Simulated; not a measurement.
**Two runs on P**

System: P (2 atoms in the cell).
Method of run 1: DFT r2SCAN, scalar-relativistic, plane waves, PAW, no spin polarisation.

The structure derives from a Materials Project entry. Text and figures count atoms from 1; the logs count them from 0 in places.

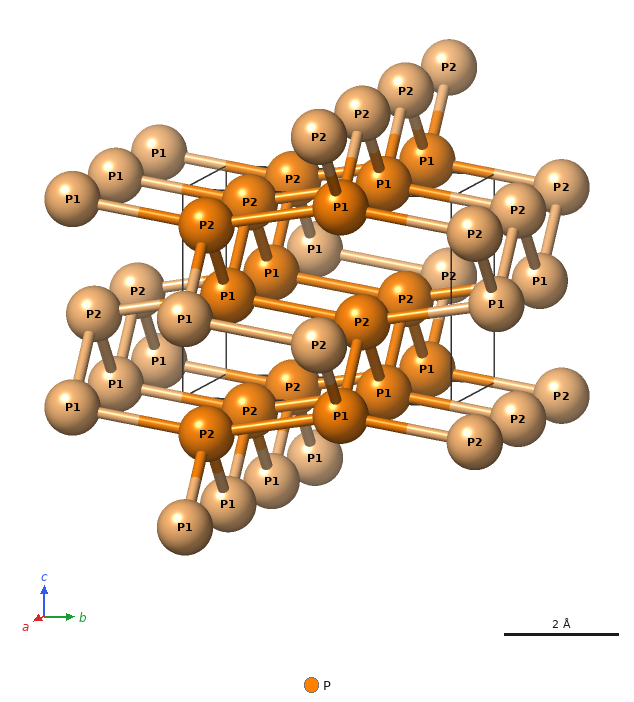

The input geometry (ball-and-stick view of the cell 2 times as large as that of the calculation, set on its symmetry axes, repeated 2 × 1 × 1, seen slightly off an axis; neighbours outside the cell are drawn fainter; atoms are numbered from 1 in the order of the input). Near neighbours in the crystal (not all of them lie inside the picture): P has 4 P at 2.20 to 2.47 Å.

### Input file, run 1
```yaml
crystal:
  lattice:
    - [-1.6407647418, 2.4397100862, 1.8589441358]
    - [1.6407647418, -2.4397100862, 1.8589441358]
    - [1.6407647418, 2.4397100862, -1.8589441358]
  atoms:
    - { symbol: P, position: [0.80330911, 0.05330911, 0.75] }
    - { symbol: P, position: [0.19669089, 0.94669089, 0.25] }
basis:
  ecutwfc: 500
kpoints:
  mp_grid: { grid: [18, 18, 18] }
hamiltonian:
  xc: r2scan
scf:
  occupations: { method: gaussian, width: 0.15 }
output:
  forces: true
  stress: true
  eigenvalues: true
```

Launched with:
```bash
dft run input.yaml --threads 1 --pin off --max-ram 2560MiB --backend cpu --events-out ev --progress --plain --runs-dir out
```

Hardware: 1 thread of Intel Xeon @ 2.50GHz (Skylake/Cascade Lake), 192 GiB of memory available, shared host.

### Output, shortened to warnings, some set-up lines, iterations and results (run 1)
```
Basis set: ecut = 500 eV, 763 PW (Γ), exchange–correlation on 108×108×108 points (64 copies of the dense FFT grid, shifted against one another)
Symmetry: 8 space group operations
k-points: 865 of 5832
Initial density: superposition of atomic densities (neutral atoms: chi_scale 0, normalization atom), corrected by the library's trained network
[...]
SCF iter   1: F=—  HF=-1518.018611 eV  |F-HF|=—  |Δ(HF+E_count)|=         —  Δρ=6.13e-3  dr2=7.40e-3  dr2_τ=1.63e-2  ethr=1.77e-3  ⟨swp⟩=6.4  Hψ=68467  notcnv=0
SCF iter   2: F=—  HF=-1518.061381 eV  |F-HF|=—  |Δ(HF+E_count)|=   4.28e-2  Δρ=4.44e-3  dr2=3.98e-3  dr2_τ=5.81e-5  ethr=7.40e-5  ⟨swp⟩=2.0  Hψ=22220  notcnv=0
SCF iter   3: F=—  HF=-1518.062300 eV  |F-HF|=—  |Δ(HF+E_count)|=   9.19e-4  Δρ=6.94e-4  dr2=1.85e-4  dr2_τ=9.48e-6  ethr=3.98e-5  ⟨swp⟩=2.0  Hψ=12119  notcnv=0
SCF iter   4: F=—  HF=-1518.062273 eV  |F-HF|=—  |Δ(HF+E_count)|=   2.62e-5  Δρ=5.07e-4  dr2=4.99e-5  dr2_τ=3.40e-6  ethr=1.85e-6  ⟨swp⟩=2.4  Hψ=11874  notcnv=0
SCF iter   5: F=—  HF=-1518.062293 eV  |F-HF|=—  |Δ(HF+E_count)|=   1.96e-5  Δρ=3.86e-5  dr2=3.63e-7  dr2_τ=5.65e-8  ethr=4.99e-7  ⟨swp⟩=2.1  Hψ=12131  notcnv=0
SCF iter   6: F=—  HF=-1518.062293 eV  |F-HF|=—  |Δ(HF+E_count)|=   4.22e-9  Δρ=2.68e-5  dr2=1.70e-7  dr2_τ=3.88e-9  ethr=1.00e-9  ⟨swp⟩=8.5  Hψ=48764  notcnv=0
SCF iter   7: F=-1518.062293 eV  HF=-1518.062293 eV  |F-HF|=2.94e-9  |Δ(HF+E_count)|=   7.79e-8  Δρ=5.22e-6  dr2=6.44e-9  dr2_τ=1.33e-10  ethr=1.00e-9  ⟨swp⟩=4.6  Hψ=25396  …
SCF 1 converged in 7 iterations: F = -1518.062293 eV  dr2 = 6.44e-9
SCF converged after 7 iterations
Free energy (F): -1518.062293 eV
Harris-Foulkes:  -1518.062293 eV  (|F-HF|=2.94e-9)
Internal energy: -1518.059370 eV  (E = F + TS)
E sigma→0 (E₀):  -1518.060831 eV
Entropy (-TS):   -0.002923 eV (-1.462 meV/atom)
Fermi energy:    11.326774 eV
--- Per-component energies (eV) ---
  E_band       = 35.244667
  E_kinetic    = 144.464470
  E_local      = -62.545500  (includes V_loc(G=0)·N_el)
  E_nonlocal   = 66.440346
  E_hartree    = 14.740621
  E_xc         = -118.518864
  E_vxc        = -133.077167  (∫ρ·V_xc dr)
  E_paw        = -1151.521033  (= ΣΔE_a)
  E_vpaw       = -15.676638  (= ΣTr[D̂ρ^β])
  E_aug_tail   = 0.000001  (compensation charges beyond the density's cutoff)
  E_vtau       = 6.158373  (kinetic-family band-sum trace: ∫τ·v_τ [+ j·A + Jᵃ·Aᵃ] dr)
  E_ewald      = -410.937725
  E_core_change = -0.181684  (= ΣΔE_core)
  E_smearing   = -0.002923  (= −TS)
  E_closure    = -0.000000  (closes the sum)
  Σ components = -1518.062293   (vs F -1518.062293, Δ=0.00e0)
--- Forces (eV/Å), atoms counted from 1 ---
  atom   1  P      0.00000000    -0.00000000    -0.52204083
  atom   2  P     -0.00000000     0.00000000     0.52204083
  max |Σ_I F_I| component: 0.00e0 eV/Å
--- Stress (GPa, compression-positive) ---
       11.828850       0.000000       0.000000
        0.000000      10.661941      -0.000000
        0.000000      -0.000000       5.164060
  P = ⅓ Tr σ = 9.2183 GPa (92.183 kbar)
```

For run 2 the input was changed thus:
```diff
-    - [-1.6407647418, 2.4397100862, 1.8589441358]
-    - [1.6407647418, -2.4397100862, 1.8589441358]
-    - [1.6407647418, 2.4397100862, -1.8589441358]
+    - [-1.6407647418, 2.4397100862, 1.8031758117]
+    - [1.6407647418, -2.4397100862, 1.8031758117]
+    - [1.6407647418, 2.4397100862, -1.8031758117]
```

How does run 2 compare with run 1?

With the same functional and potentials, run 2 lies 23.4 meV per atom higher. The pressure goes from 9.22 to 13.13 GPa. The largest force goes from 0.522 to 0.937 eV/Å. The volume per atom goes from 14.88 to 14.44 Å³. The number of SCF iterations is the same. The plane waves at Γ go from 763 to 727.

### Output, shortened to warnings, some set-up lines, iterations and results (run 2)
```
Basis set: ecut = 500 eV, 727 PW (Γ), exchange–correlation on 108×108×108 points (64 copies of the dense FFT grid, shifted against one another)
Symmetry: 8 space group operations
k-points: 865 of 5832
Initial density: superposition of atomic densities (neutral atoms: chi_scale 0, normalization atom), corrected by the library's trained network
[...]
SCF iter   1: F=—  HF=-1517.966638 eV  |F-HF|=—  |Δ(HF+E_count)|=         —  Δρ=6.22e-3  dr2=7.20e-3  dr2_τ=1.90e-2  ethr=1.77e-3  ⟨swp⟩=6.3  Hψ=68597  notcnv=0
SCF iter   2: F=—  HF=-1518.014425 eV  |F-HF|=—  |Δ(HF+E_count)|=   4.78e-2  Δρ=4.58e-3  dr2=3.99e-3  dr2_τ=5.94e-5  ethr=7.20e-5  ⟨swp⟩=2.0  Hψ=22314  notcnv=0
SCF iter   3: F=—  HF=-1518.015443 eV  |F-HF|=—  |Δ(HF+E_count)|=   1.02e-3  Δρ=7.11e-4  dr2=1.80e-4  dr2_τ=1.02e-5  ethr=3.99e-5  ⟨swp⟩=2.0  Hψ=12113  notcnv=0
SCF iter   4: F=—  HF=-1518.015420 eV  |F-HF|=—  |Δ(HF+E_count)|=   2.38e-5  Δρ=5.48e-4  dr2=5.64e-5  dr2_τ=3.77e-6  ethr=1.80e-6  ⟨swp⟩=2.4  Hψ=12093  notcnv=0
SCF iter   5: F=—  HF=-1518.015443 eV  |F-HF|=—  |Δ(HF+E_count)|=   2.32e-5  Δρ=4.09e-5  dr2=4.26e-7  dr2_τ=4.24e-8  ethr=5.64e-7  ⟨swp⟩=2.4  Hψ=12114  notcnv=0
SCF iter   6: F=—  HF=-1518.015443 eV  |F-HF|=—  |Δ(HF+E_count)|=   3.65e-8  Δρ=3.12e-5  dr2=2.19e-7  dr2_τ=4.80e-9  ethr=1.00e-9  ⟨swp⟩=8.3  Hψ=48578  notcnv=0
SCF iter   7: F=-1518.015443 eV  HF=-1518.015443 eV  |F-HF|=3.97e-9  |Δ(HF+E_count)|=   1.07e-7  Δρ=5.53e-6  dr2=6.77e-9  dr2_τ=1.76e-10  ethr=1.00e-9  ⟨swp⟩=2.9  Hψ=28835  …
SCF 1 converged in 7 iterations: F = -1518.015443 eV  dr2 = 6.77e-9
SCF converged after 7 iterations
Free energy (F): -1518.015443 eV
Harris-Foulkes:  -1518.015443 eV  (|F-HF|=3.97e-9)
Internal energy: -1518.012895 eV  (E = F + TS)
E sigma→0 (E₀):  -1518.014169 eV
Entropy (-TS):   -0.002548 eV (-1.274 meV/atom)
Fermi energy:    11.784250 eV
--- Per-component energies (eV) ---
  E_band       = 38.660883
  E_kinetic    = 146.004195
  E_local      = -58.541469  (includes V_loc(G=0)·N_el)
  E_nonlocal   = 66.533070
  E_hartree    = 14.059322
  E_xc         = -119.124985
  E_vxc        = -133.939685  (∫ρ·V_xc dr)
  E_paw        = -1151.568817  (= ΣΔE_a)
  E_vpaw       = -15.705333  (= ΣTr[D̂ρ^β])
  E_aug_tail   = 0.000001  (compensation charges beyond the density's cutoff)
  E_vtau       = 6.191918  (kinetic-family band-sum trace: ∫τ·v_τ [+ j·A + Jᵃ·Aᵃ] dr)
  E_ewald      = -415.192528
  E_core_change = -0.181684  (= ΣΔE_core)
  E_smearing   = -0.002548  (= −TS)
  E_closure    = -0.000000  (closes the sum)
  Σ components = -1518.015443   (vs F -1518.015443, Δ=0.00e0)
--- Forces (eV/Å), atoms counted from 1 ---
  atom   1  P      0.00000000     0.00000000    -0.93687348
  atom   2  P      0.00000000     0.00000000     0.93687348
  max |Σ_I F_I| component: 0.00e0 eV/Å
--- Stress (GPa, compression-positive) ---
       16.675529       0.000000       0.000000
        0.000000      10.757710       0.000000
        0.000000       0.000000      11.949940
  P = ⅓ Tr σ = 13.1277 GPa (131.277 kbar)
```

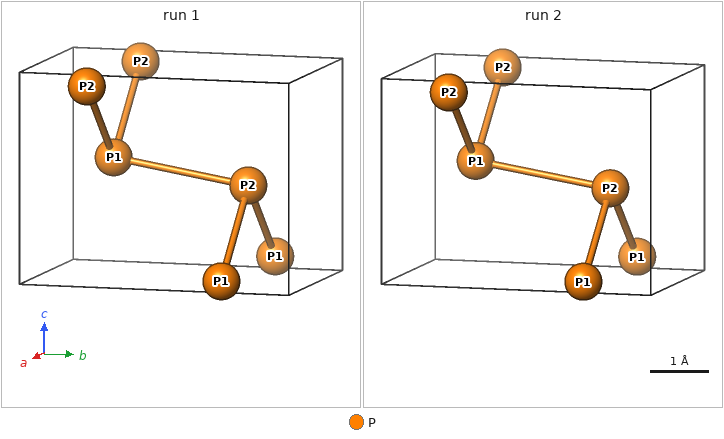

The two input geometries at one scale (ball-and-stick view of the cell 2 times as large as that of the calculation, set on its symmetry axes, seen slightly off an axis). The atoms keep their places relative to the cell (all moves are under 0.005 Å). The drawn cell changes as follows: a stays at 3.282 Å, b stays at 4.879 Å, c 3.718 → 3.606 Å (−3.0 %); the volume changes by −3.0 %. Among the contacts that change: P1–P2 2.198 → 2.169 Å.

### The two runs side by side

```csv
quantity,run 1,run 2
outcome,converged,converged
free energy per atom (eV),−759.0311,−759.0077
"energy per atom, smearing taken to zero (eV)",−759.0304,−759.0071
gap on the mesh (eV),0.00,0.00
pressure (GPa),9.22,13.13
volume per atom (Å³),14.88,14.44
largest force (eV/Å),0.522,0.937
SCF iterations,7,7
irreducible k-points,865,865
plane waves at Γ,763,727
wall time (shared host),42 s,43 s
```

For run 2: The cell is under a pressure of 13.1 GPa at this level, so it is not at its volume of zero pressure.
